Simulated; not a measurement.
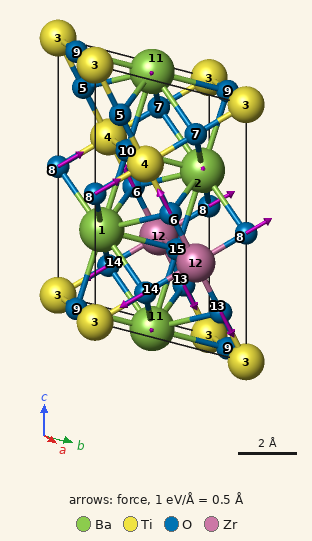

Starting geometry of crystalline Ba₃ZrTi₂O₉ (set up in Cmmm) with the computed forces as purple arrows. Style: ball-and-stick. Shown: the cell of the calculation, slightly off an axis.

Case: superlattice of 2 and 1 planes along [1 1 0].

Method: DFT PBE, scalar-relativistic, plane waves, PAW.

The input:
```yaml
crystal:
  lattice:
    - [4.0885661835, 0.0, 0.0]
    - [0.0, -5.7821057473, 0.0]
    - [0.0, 2.8910528737, -8.673158621]
  atoms:
    - { symbol: Ba, position: [0.5, 0.1666666667, 0.3333333333] }
    - { symbol: Ba, position: [0.5, 0.8333333333, 0.6666666667] }
    - { symbol: Ti, position: [0.0, 0.0, 0.0] }
    - { symbol: Ti, position: [0.0, 0.3333333333, 0.6666666667] }
    - { symbol: O, position: [0.0, 0.1666666667, 0.8333333333] }
    - { symbol: O, position: [0.0, 0.5, 0.5] }
    - { symbol: O, position: [0.0, 0.6666666667, 0.8333333333] }
    - { symbol: O, position: [0.0, 0.0, 0.5] }
    - { symbol: O, position: [0.5, 0.0, 0.0] }
    - { symbol: O, position: [0.5, 0.3333333333, 0.6666666667] }
    - { symbol: Ba, position: [0.5, 0.5, 0.0] }
    - { symbol: Zr, position: [0.0, 0.6666666667, 0.3333333333] }
    - { symbol: O, position: [0.0, 0.8333333333, 0.1666666667] }
    - { symbol: O, position: [0.0, 0.3333333333, 0.1666666667] }
    - { symbol: O, position: [0.5, 0.6666666667, 0.3333333333] }
basis:
  ecutwfc: 420
kpoints:
  mp_grid: { grid: [8, 6, 6] }
hamiltonian:
  xc: pbe
scf:
  occupations: { method: gaussian, width: 0.02 }
output:
  forces: true
  stress: true
  eigenvalues: true
  populations: true
relax:
  adjacent_minimum: "off"
  f_tol: 0.01
  max_steps: 45
  cell: { stress_tol: 0.05 }
```

Run as
```bash
dft run input.yaml --threads 2 --pin off --max-ram 5120MiB --backend cpu --events-out ev --progress --plain --runs-dir out
```

Is this structure relaxed? If not, where do the atoms go?

Answer. It isn't relaxed: the largest force vector, on O atoms, is 2.12 eV/Å. The atoms end up moving mostly along the starting forces (cosine between the two patterns 0.85). The energy falls by 0.367 eV per cell of the calculation in 6 accepted moves (7 points after the start). The largest force component goes from 1.5 to 0.001 eV/Å. The pressure goes from 1.04 to 0.00 GPa. At 1 point the geometry stayed and the basis and grid were re-selected for the new cell (energy shift of 1.3 meV per cell of the calculation at most each time). The largest moves relative to the cell, 0.081 Å, are those of O6, O8, O13 and O14. O13 goes along [0 1 −1]. Largest moves by element: O 0.081 Å, Ba 0.076 Å, Ti 0.018 Å. Zr stays in place. Cell: a 4.089 → 4.111 Å (+0.5 %), b 5.782 → 5.772 Å (−0.2 %), c 9.142 → 9.124 Å (−0.2 %). Volume +0.2 %. Among the contacts that change: Ba2–O9 2.891 → 2.773 Å, O6–Zr12 2.044 → 2.122 Å, Ba2–Ti3 3.541 → 3.466 Å, Ti3–O13 2.044 → 1.972 Å. The space group stays Cmmm (No. 65).

Timing: the PBE cell relaxation behind this (15 atoms in its input) needed 5.8 min on 2 threads of Arm Neoverse V1, with a peak memory of 1.1 GiB. The host was shared with other jobs. The program was a development build.
